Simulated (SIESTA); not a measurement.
## A series of single points on SnS2

System: SnS2 (P-3m1, 3 atoms in the cell).
Method: Kohn-Sham DFT of a periodic cell, SOGGA, PseudoDojo 0.4 standard NC, numerical atomic orbitals, no spin polarisation (SIESTA 5.4.2).

The 7 runs differ only in the geometry, by an even scaling of the cell at fixed fractional positions. The structure derives from an entry of the Crystallography Open Database.

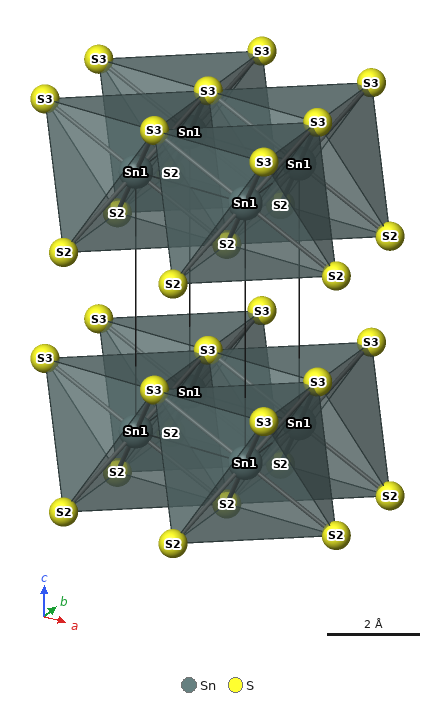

Figure 1. The structure of run 4 (polyhedral view of the cell of the calculation, seen slightly off an axis; polyhedra are completed across the faces of the cell; atoms are numbered from 1 in the order of the input).

## Input of run 4
```
SystemName                      SnS2
SystemLabel                     SnS2
NumberOfSpecies                 2
NumberOfAtoms                   3
%block ChemicalSpeciesLabel
  1  50 Sn
  2  16 S
%endblock ChemicalSpeciesLabel

LatticeConstant                 1.0 Ang
%block LatticeVectors
     3.6390000000     0.0000000000     0.0000000000
    -1.8195000000     3.1514664444     0.0000000000
     0.0000000000     0.0000000000     5.8680000000
%endblock LatticeVectors
AtomicCoordinatesFormat         Fractional
%block AtomicCoordinatesAndAtomicSpecies
     0.0000000000     0.0000000000     0.0000000000  1  Sn
     0.6666666667     0.3333333333     0.7500000000  2  S
     0.3333333333     0.6666666667     0.2500000000  2  S
%endblock AtomicCoordinatesAndAtomicSpecies

%block kgrid.MonkhorstPack
    8   0   0  0.0
    0   8   0  0.0
    0   0   5  0.0
%endblock kgrid.MonkhorstPack
%block XC.Mix
  2
  GGA LIBXC-00-GGA_X_SOGGA 1.0 0.0
  GGA LIBXC-00-GGA_C_PBE 0.0 1.0
%endblock XC.Mix
PAO.BasisSize                   DZP
PAO.EnergyShift                 0.002 Ry
Mesh.Cutoff                     500 Ry
OccupationFunction              FD
ElectronicTemperature           0.05 eV
MaxSCFIterations                120
SCF.MustConverge                false
SCF.Mixer.Method                Pulay
SCF.Mixer.Weight                0.25
SCF.Mixer.History               8
SCF.DM.Tolerance                5.0e-05
SCF.H.Tolerance                 1.0e-03 eV
WriteForces                     true
Charge.Mulliken                 end
```

Command:
```bash
siesta < SnS2.fdf > SnS2.out 2>&1
```

Run 2 differs from it as follows:
```diff
-     3.6390000000     0.0000000000     0.0000000000
-    -1.8195000000     3.1514664444     0.0000000000
-     0.0000000000     0.0000000000     5.8680000000
+     3.5898182954     0.0000000000     0.0000000000
+    -1.7949091477     3.1088738388     0.0000000000
+     0.0000000000     0.0000000000     5.7886929809
```

## Results, with one run withheld

| run | volume per atom (Å³) | free energy per atom, from the lowest run given (meV) | pressure (GPa) | gap on the mesh (eV) |
| --- | --- | --- | --- | --- |
| 1 | 21.086 | 47.44 | 8.59 | 1.46 |
| 2 | 21.535 | ? | ? | ? |
| 3 | 21.983 | 12.54 | 4.10 | 1.38 |
| 4 | 22.432 | 3.75 | 2.22 | 1.34 |
| 5 | 22.880 | 0.00 | 0.50 | 1.30 |
| 6 | 23.329 | 0.72 | −0.98 | 1.26 |
| 7 | 23.778 | 5.45 | −2.33 | 1.22 |

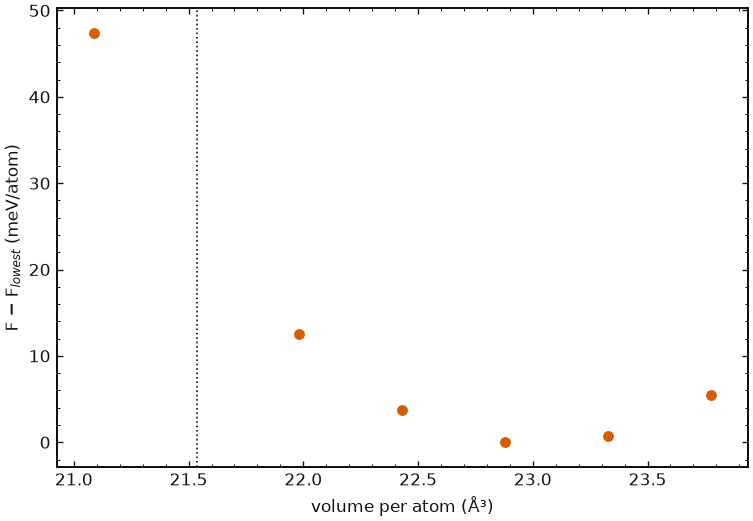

Figure 2. Free energy per atom of the runs given; the dotted line marks run 2.

What should run 2 give?

A cubic polynomial in V^(−2/3) (the Birch–Murnaghan form), fitted to the 6 runs given, misses them by at most 0.01 meV per atom. With x = V^(−2/3) − 0.12528 Å⁻², it reads F = 2.2913 + 2924.8 x + 8.4925e+05 x² + 2.02e+06 x³ (meV per atom). At run 2 it gives 26.85 meV per atom, and the run itself gives 26.85. The slope of the fit gives a pressure −dF/dV of 6.19 GPa there, and the run prints 6.18 GPa. The fit has its minimum at 23.028 Å³ per atom, where V d²F/dV² gives 79.2 GPa. Cell shape and fractional positions are held, so this is the stiffness under even scaling; the relaxed bulk modulus wasn't computed and can be far lower in a crystal of layers, chains or molecules like this one. The gap on the mesh goes, without turning, from 1.46 eV in run 1 to 1.22 eV in run 7; run 2 has 1.42 eV. These are gaps of this functional on this mesh, which can miss the band edges; they aren't the measured gap.

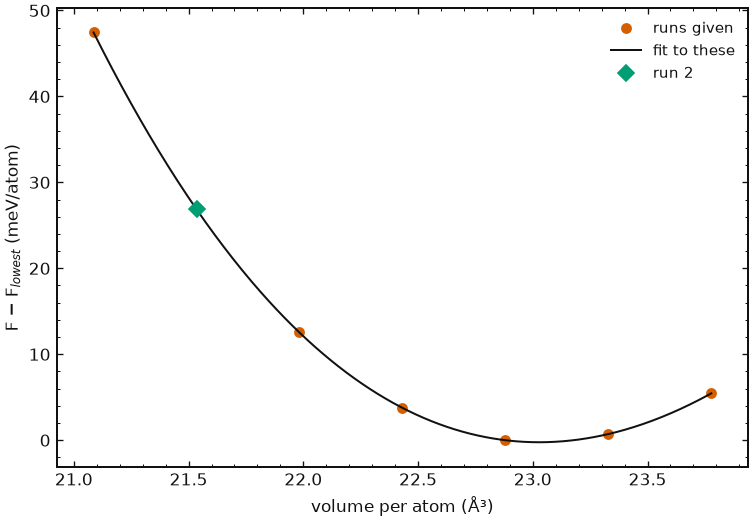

Figure 3. The fit and the withheld run.

## Some lines of the output (run 2)
```
[...]
outcell: Cell volume (Ang**3)        :     64.6035
stepf: Fermi-Dirac step function
siesta: Etot    =     -2734.486852
siesta: FreeEng =     -2734.486852
        iscf     Eharris(eV)        E_KS(eV)     FreeEng(eV)     dDmax    Ef(eV) dHmax(eV)
siesta: E_KS(eV) =            -2735.3027
siesta: E_KS - E_eggbox =     -2735.3027
siesta: Etot    =     -2735.302695
siesta: FreeEng =     -2735.302695
siesta:         Fermi =      -5.284560
siesta: Cell volume =         64.603505 Ang**3
    Orbital volume contribution        =           2.960263 eV
```

Notes on the run: xc_check: WARNING: Pseudopotential generated with GGA PBEsol functional. With a small basis of atomic orbitals these values can differ much from converged plane-wave results.

Timing: 7 timed runs behind this (SOGGA single point; inputs of 3 atoms) took 35 to 41 s of wall time each (median 37 s), on one thread of Arm Neoverse V1. The hosts were shared with other jobs, which can slow a run.
